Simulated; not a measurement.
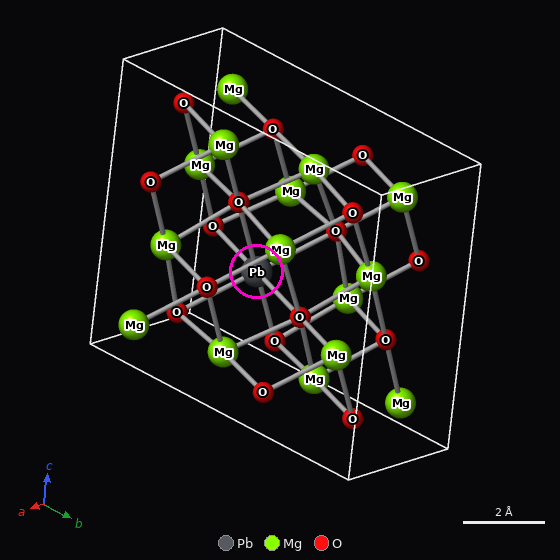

Drawn in the ball-and-stick manner and seen slightly off an axis. One supercell is framed, with atoms on its boundary repeated. The host is MgO, in a cell of 32 sites, and the cell is neutral. A ring marks the defect's site.

### What imperfection does the supercell contain?

Lead on a magnesium site (a substitutional impurity). It is bonded to six O in an octahedral arrangement at about 2.3 Å.

The atoms were relaxed in the host's cell with the program, DFT PBEsol, scalar-relativistic, plane waves, PAW.

Run time: the PBEsol relaxation behind this (32 atoms in its input) needed 8 s (wall time) on 8 threads of Arm Neoverse V1, with a peak memory of 0.69 GiB. The machine was shared with other jobs. The program was a development build.
